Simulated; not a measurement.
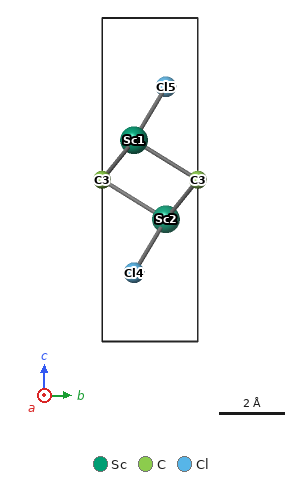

Energy scan for crystalline Sc$_{2}$CCl$_{2}$ (P-3m1), in which the cell is strained along y alone, with the atoms kept at their fractional coordinates. x, y and z are the Cartesian axes of the input. The picture shows the reference cell. A ball-and-stick model of the cell of the calculation, repeated 1 × 1 × 1 with one cell outlined, seen along the a axis.

Theory: DFT LDA, scalar-relativistic, plane waves, PAW. Settings: plane-wave cutoff 420 eV; k-point mesh 9 × 9 × 4; occupations gaussian; smearing width 0.05 eV; no spin polarisation. Energies (free energies at the smearing named) are counted from the cell as listed in its source, which wasn't relaxed.

The input:
```yaml
crystal:
  lattice:
    - [3.4439292923, 0.0, 0.0]
    - [-1.7219646462, 2.982530256, 0.0]
    - [0.0, 0.0, 10.07121589]
  atoms:
    - { symbol: Sc, position: [0.6666666667, 0.3333333333, 0.62214203] }
    - { symbol: Sc, position: [0.3333333333, 0.6666666667, 0.37785797] }
    - { symbol: C, position: [0.0, 0.0, 0.5] }
    - { symbol: Cl, position: [0.6666666667, 0.3333333333, 0.21249556] }
    - { symbol: Cl, position: [0.3333333333, 0.6666666667, 0.78750444] }
basis:
  ecutwfc: 420
kpoints:
  mp_grid: { grid: [9, 9, 4] }
hamiltonian:
  xc: lda
scf:
  occupations: { method: gaussian, width: 0.05 }
output:
  forces: true
  stress: true
  eigenvalues: true
```

What energies does the calculation give (the strain: −0.040, −0.020, 0.000, 0.010, 0.030, 0.040)?

Answer.
```tsv
strain	energy change (meV/atom)
−0.040	−11.8
−0.020	−10.2
0.000	0.0
0.010	8.0
0.030	29.4
0.040	42.5
```

Of the computed points the lowest is at the strain −0.04, −11.8 meV/atom. At the ends of the scan the energy is −11.8 meV/atom (−0.04) and 42.5 meV/atom (0.04). The unrelaxed reference is under a pressure of −5.2 GPa, which tilts the curve. The distortion takes the space group from P-3m1 to C2/m. At the strain −0.04 the cell of the drawing goes b 3.444 → 3.341 Å, γ 120.0° → 121.0°.

As a plot:

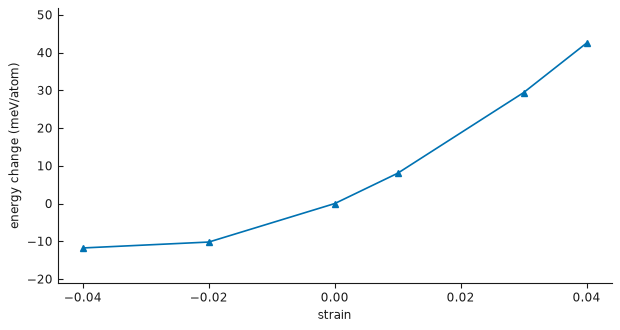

Time and hardware: 6 of the runs behind this (LDA single point; inputs of 5 atoms) took 6.4 to 14 s of wall time each (median 14 s), on one thread (processor not recorded). The program was a development build.
